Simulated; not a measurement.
CaGa2P2. A set of calculations on one system.

Space group P6_3/mmc. The cell comes from a database of computed structures, not from a measurement.

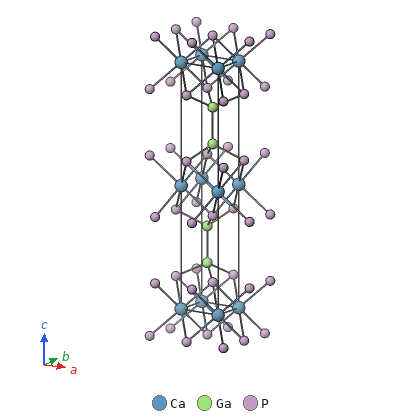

The conventional cell.

```
Ca Ga P
1.0
     3.84094    0.00000    0.00000
    -1.92047    3.32635    0.00000
     0.00000    0.00000   16.40002
Ca Ga P
2 4 4
Direct
  0.00000 0.00000 0.00000
  0.00000 0.00000 0.50000
  0.66667 0.33333 0.82453
  0.33333 0.66667 0.17547
  0.33333 0.66667 0.32453
  0.66667 0.33333 0.67547
  0.66667 0.33333 0.38452
  0.33333 0.66667 0.61548
  0.33333 0.66667 0.88452
  0.66667 0.33333 0.11548
```

Computed with DFT PBE, scalar-relativistic, plane waves, PAW.

Core electrons are frozen (PAW), so the maps are meaningful between the atoms, not at the nuclei.

### 1. Bonding charge

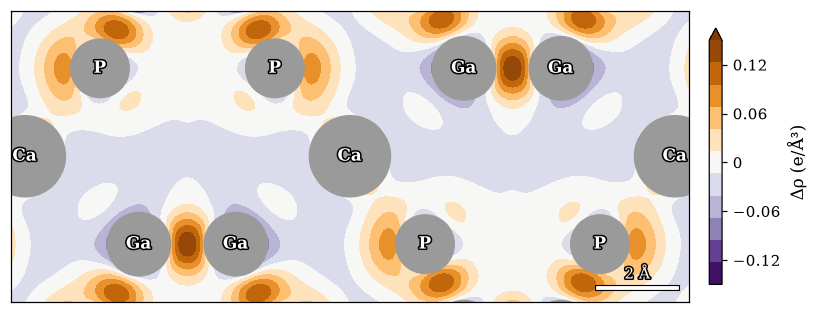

Deformation density (self-consistent density less superposed neutral spherical atoms): a map on the (110) plane of the conventional cell, with grey discs over the atomic cores. Cores are masked to 1.0 Å (Ca), 0.8 Å (Ga) and 0.8 Å (P).

Read the map: where is density gained and where lost?

Ga–P (2.43 Å): Δρ is +0.11 e/Å³ at the midpoint, with a peak of 0.12 e/Å³ 1.1 Å from P: bond charge of a polar bond.
Ga–Ga (2.44 Å): Δρ is +0.15 e/Å³ at the midpoint, where it peaks: charge gathers in the bond, as in covalent bonding.
Ca–P (2.92 Å): Δρ is +0.019 e/Å³ at the midpoint, so little or no bond charge builds up halfway.
Over the whole cell, outside the masked cores, the largest gain, 0.15 e/Å³, lies 1.2 Å from a gallium nucleus, and the largest loss lies at the edge of the masked core of Ga.
In all about 0.23 e an atom is rearranged against the free atoms.
Bader charges: Ca +1.37, Ga +0.58 and P −1.27 e.

### 2. One group of states

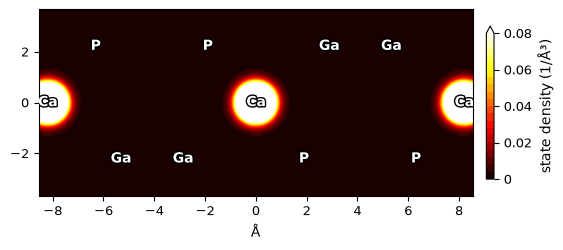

*Density of the Kohn–Sham states from −22.73 to −22.51 eV about the valence-band maximum (a separate group of bands (semicore or deep states)), scaled to one electron a cell: a map on the (110) plane of the conventional cell.*

What is the character of these states?

Projected on a minimal set of atomic orbitals (Löwdin), they are Ca 3p (over 95 %). In space (atomic cells sized by Bader volumes) the density divides as Ca over 95 %, P little and Ga little. It nearly vanishes midway along the shortest Ga–P contact. It nearly vanishes midway along the shortest Ga–Ga contact. The group holds 12 electrons when full, in the cell of the calculation (10 atoms). Little of the density lies between the atoms' surroundings.

### 3. Taking out a sublattice

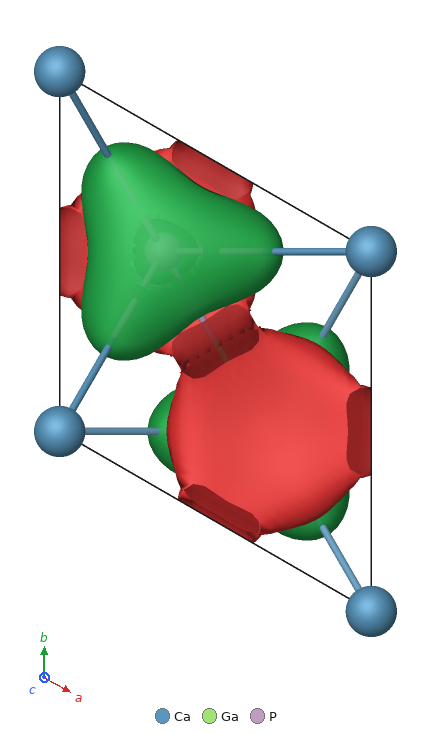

Density of the crystal less the densities of its Ca sublattice and of the rest (Ga and P), each computed alone with the atoms in place (the rest with spin, the Ca sublattice without): green surfaces at +0.03 and red ones at −0.03 e/Å³, in the conventional cell seen along the c axis (the regions close to the nuclei are left out). Cores are masked to 1.0 Å (Ca), 0.8 Å (Ga) and 0.8 Å (P).

How does charge move when the Ca sublattice is put in?

Over the whole cell, outside the masked cores, the largest gain, 0.06 e/Å³, lies 1.2 Å from a gallium nucleus, and the largest loss, 0.04 e/Å³, lies 2.1 Å from a calcium nucleus and 2.3 Å from a phosphorus one.
- About 0.6 e is rearranged for each Ca atom.
- By Bader's partition Ca carries +1.37 e, so it gives electrons to the rest.

How much energy binds the Ca sublattice to the rest, with both frozen?

E(crystal) − E(Ca sublattice) − E(rest) is −5.1 eV for each Ca atom (negative: bound). The references are the frozen sublattices, not the elements, so this isn't a formation energy. A moment in a sublattice run without spin would make it less negative.

### 4. Putting it together

Charge passes from Ca (Pauling electronegativity 1.00, the largest loss an atom) to P (2.19, the largest gain), the direction that the scale predicts; the Bader charges fall short of whole formal charges, as they usually do.

Timing: 4 timed runs behind this (inputs of 2 to 10 atoms) took 6.8 to 98 s of wall time each, on 2 threads of Intel Xeon at 2.7 GHz. Launch command: `dft run input.yaml --threads 2 --pin off --max-ram 4096MiB --backend cpu --events-out ev --progress --plain --runs-dir out`. The hosts were shared with other jobs. The program was a development build.
